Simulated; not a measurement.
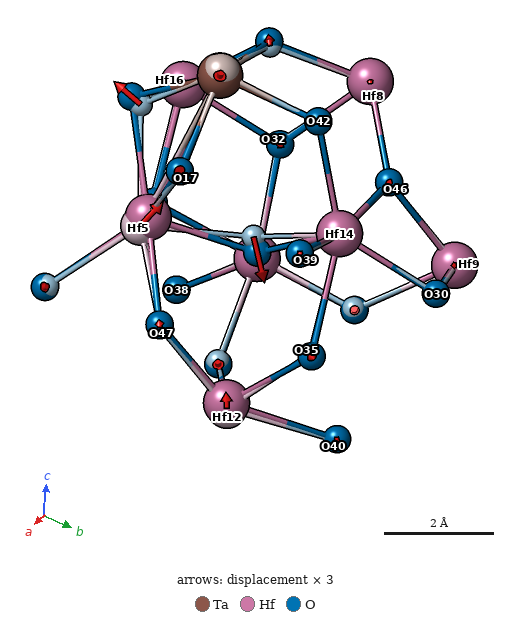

A relaxation of a defect cell of composition Hf₁₅TaO₃₂ (cell charge −1). The starting structure is drawn faded, the final one solid; red arrows show the displacements, magnified 3 times.

A ball-and-stick model of the atoms within 4.2 Å of the atom that moves most (axes of the cell of the calculation (origin shifted)), seen slightly off an axis.

Case: Ta on a Hf site (a), charge -1, atoms relaxed at the host's cell.

These are results of an electronic-structure code, DFT PBE, scalar-relativistic, plane waves, PAW, not measurements. (plane-wave cutoff 420 eV; k-point mesh 2 × 2 × 2; occupations gaussian; smearing width 0.01 eV; mesh shifted by (0.5, 0.5, 0.5); no spin polarisation; atoms relaxed in a fixed cell; force threshold 0.025 eV/Å; at most 45 steps)

What did the optimiser do to the structure, and how much energy did it gain?

Over 10 accepted moves (12 points after the start) the energy falls by 0.297 eV per cell of the calculation. Largest force component: 0.34 eV/Å at the start, 0.017 eV/Å at the end. The line search rejected the trial steps at points 4, 7 of the run, counted from 0. An O atom moves most: 0.30 Å roughly along [0 1 −2]. By element the largest moves are O 0.30 Å, Hf 0.22 Å, Ta 0.11 Å. The lattice vectors keep their values. Some distances before and after: Hf–Ta 3.398 → 3.103 Å, Hf–O 2.282 → 2.558 Å, Hf–Ta 3.485 → 3.328 Å, Hf–Hf 3.540 → 3.387 Å. Bond angles that change, for instance: Ta–O–Hf 101.3° → 88.9°, Hf–O–Hf 127.1° → 137.5°, Hf–O–Hf 127.5° → 117.2°. The run took 5.8 min on 4 threads of Intel(R) Xeon(R) 6975P-C (Granite Rapids) (shared host), peak memory 3.8 GiB.

Limits of the set-up: the cell is charged, on a uniform background, and energies carry no finite-size correction.
